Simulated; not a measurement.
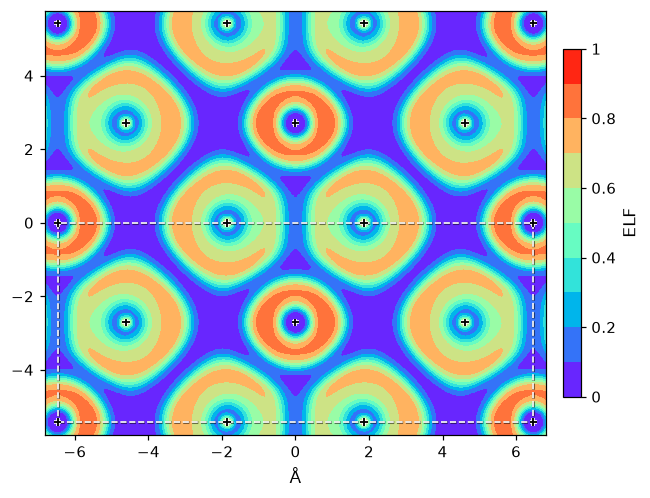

The ELF on a plane through atoms (crosses mark nuclei in the plane).

The calculation used DFT PBE+D3(BJ), scalar-relativistic, plane waves, PAW.

Candidates:
A. LaI₂, a = 3.83 Å, b = 3.83 Å, c = 12.94 Å, α = 90.00°, β = 90.00°, γ = 90.00°. Space group I4/mmm; changed on purpose from its base cell (volume × 0.91, shape and atoms relaxed); computed pressure about 3 GPa in this cell; computed without spin polarisation.
B. MgBr₂, a = 3.81 Å, b = 3.81 Å, c = 6.26 Å, α = 90.00°, β = 90.00°, γ = 120.00°. Space group P-3m1.

Which system is this?

Answer. Candidate A: LaI₂ on the (11̄0) plane of the conventional cell, which holds La and I. La–I (3.28 Å): the ELF is about 0.25 at the midpoint (no shared electron pair shows on this line).

Time and hardware: of two timed runs behind this (inputs of 3 atoms), the shorter took 8.2 s of wall time and the longer 4 min, on one thread of Intel Xeon Platinum 8488C (Sapphire Rapids). The hosts were shared, so the times are rough. The program was a development build.
